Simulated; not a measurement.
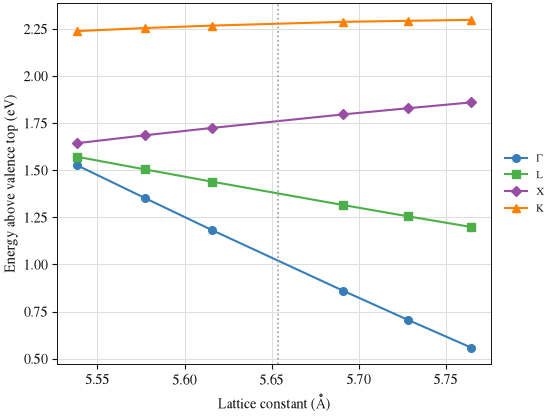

Lowest conduction level at each named k point, counted from the valence-band top at Γ. One run is left out (dotted line).

System: zincblende GaAs, space group F-43m, 2 atoms in the primitive cell. The cell is scaled uniformly. Method: r2SCAN, all-electron LAPW, no spin polarisation, no spin-orbit coupling, 8×8×8 k mesh.

| cell | Γ (eV) | L (eV) | X (eV) | K (eV) | pressure (GPa) |
| --- | --- | --- | --- | --- | --- |
| a = 5.538 Å | 1.53 | 1.57 | 1.64 | 2.24 | 5.9 |
| a = 5.577 Å | 1.35 | 1.50 | 1.69 | 2.25 | 3.9 |
| a = 5.616 Å | 1.18 | 1.44 | 1.72 | 2.27 | 2.1 |
| a = 5.691 Å | 0.86 | 1.31 | 1.80 | 2.29 | −0.9 |
| a = 5.728 Å | 0.71 | 1.26 | 1.83 | 2.29 | −2.1 |
| a = 5.765 Å | 0.56 | 1.20 | 1.86 | 2.30 | −3.3 |

What does the missing run, at a = 5.654 Å, give?

Answer. Fits through the other points against the logarithm of the volume give 1.02 eV at Γ, 1.38 eV at L, 1.76 eV at X and 2.27 eV at K (straight lines). The run itself gives 1.02, 1.38, 1.76 and 2.28 eV, within 0.01 eV of the estimates.

Spin-orbit coupling is left out, which matters for As. LDA, GGA and most meta-GGA functionals understate gaps.

Wall-clock times with 2 atoms in the input: r2SCAN single point (6 runs), 36 to 40 s each; r2SCAN band structure, 65 s. They ran on one thread of Intel Xeon at 2.5 GHz (Skylake/Cascade Lake). The times give a sense of scale, and aren't a controlled comparison. The hosts were shared, so the times are rough. The program was a development build.
